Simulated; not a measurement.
**LiW$_{12}$S$_{24}$ (cell charge +1, with a compensating background) (cell with a defect): density, localisation and related maps**

```yaml
crystal:
  lattice:
    - [0.00000, -10.94558, 0.00000]
    - [9.47915, 5.47279, 0.00000]
    - [0.00000, 0.00000, 16.93947]
  atoms:
    - { symbol: W, position: [0.66813, 0.16624, 0.99544] }
    - { symbol: W, position: [0.33560, 0.99939, 0.99567] }
    - { symbol: W, position: [0.50098, 0.33239, 0.99545] }
    - { symbol: W, position: [0.16838, 0.16664, 0.99523] }
    - { symbol: W, position: [0.83386, 0.99938, 0.99523] }
    - { symbol: W, position: [0.66666, 0.66492, 0.99567] }
    - { symbol: W, position: [0.33413, 0.49924, 0.99544] }
    - { symbol: W, position: [0.00114, 0.33388, 0.99566] }
    - { symbol: W, position: [0.50128, 0.83254, 0.99545] }
    - { symbol: W, position: [0.16797, 0.66638, 0.99544] }
    - { symbol: W, position: [0.83428, 0.49954, 0.99544] }
    - { symbol: W, position: [0.00114, 0.83214, 0.99522] }
    - { symbol: S, position: [0.83468, 0.33310, 0.90227] }
    - { symbol: S, position: [0.50128, 0.16583, 0.90228] }
    - { symbol: S, position: [0.66741, 0.49923, 0.90228] }
    - { symbol: S, position: [0.33444, 0.33270, 0.90218] }
    - { symbol: S, position: [0.00112, 0.16659, 0.90264] }
    - { symbol: S, position: [0.83392, 0.83218, 0.90264] }
    - { symbol: S, position: [0.50098, 0.66569, 0.90228] }
    - { symbol: S, position: [0.16759, 0.49955, 0.90227] }
    - { symbol: S, position: [0.66781, 0.99939, 0.90217] }
    - { symbol: S, position: [0.33484, 0.83294, 0.90228] }
    - { symbol: S, position: [0.00113, 0.66607, 0.90217] }
    - { symbol: S, position: [0.16835, 0.99940, 0.90264] }
    - { symbol: S, position: [0.83415, 0.33326, 0.08860] }
    - { symbol: S, position: [0.50198, 0.16638, 0.08861] }
    - { symbol: S, position: [0.66727, 0.49854, 0.08861] }
    - { symbol: S, position: [0.33475, 0.33301, 0.08851] }
    - { symbol: S, position: [0.00112, 0.16695, 0.08837] }
    - { symbol: S, position: [0.83360, 0.83184, 0.08838] }
    - { symbol: S, position: [0.50028, 0.66553, 0.08861] }
    - { symbol: S, position: [0.16813, 0.50024, 0.08861] }
    - { symbol: S, position: [0.66751, 0.99939, 0.08852] }
    - { symbol: S, position: [0.33498, 0.83239, 0.08861] }
    - { symbol: S, position: [0.00113, 0.66577, 0.08851] }
    - { symbol: S, position: [0.16867, 0.99938, 0.08838] }
    - { symbol: Li, position: [0.00113, 0.99963, 0.18618] }
```

These are results of DFT PBE+D3(BJ), scalar-relativistic, plane waves, PAW, not measurements.

In a PAW calculation such maps are meaningful between the atoms, not at the nuclei.

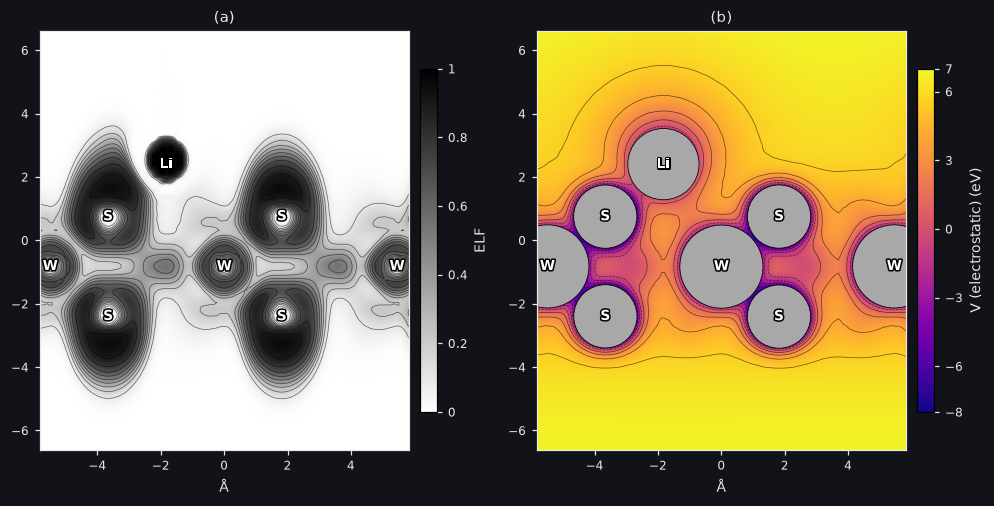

Figure 1. (a) ELF; (b) electrostatic potential energy of an electron on the (11̄0) plane of the calculation cell, a cut from vacuum to vacuum. Grey discs cover the atomic cores in the potential map.

> Read the bonding off the picture.

- The section cuts through W, S and Li sites.
- W–S (2.41 Å): the ELF peaks at about 0.85 in the valence shell of S, 0.8 Å from its nucleus, and is about 0.50 at the midpoint.
- Li–S (2.47 Å): the ELF peaks at about 0.90 in the valence shell of S, 0.9 Å from its nucleus, and falls to about 0 next to Li (a closed-shell, largely ionic contact).
- The features right at W and Li lie inside the PAW spheres, where the map follows smoothed inner orbitals and isn't to be read closely.

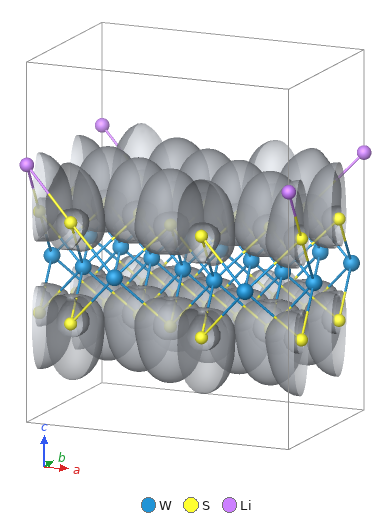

Figure 2. Isosurface of the ELF at 0.7 (grey), seen slightly off an axis. Only the valence region is drawn (cores and ρ < 0.01 e/Å³ removed). Sticks mark near contacts.

> Describe the localisation domains.

The surface consists of 24 regions wrapped around S (the valence shell of each), counted in one cell of 37 atoms. Counts are for one cell; the picture repeats the cell along the surface.

> Does the calculation give a band gap?

It is gapped, with a Kohn–Sham gap of 1.8 eV at the computed k-points, an upper bound to the gap of this method.

The PBE+D3(BJ) relaxation behind this (37 atoms in its input) took 1.9 min (wall time) on 4 threads of AMD EPYC 9R45 (Zen 5), with a peak memory of 7 GiB. Launch command: `dft run input.yaml --threads 4 --pin off --max-ram 10240MiB --backend cpu --events-out ev --progress --plain --runs-dir out`. The host was shared, and the program was a development build.
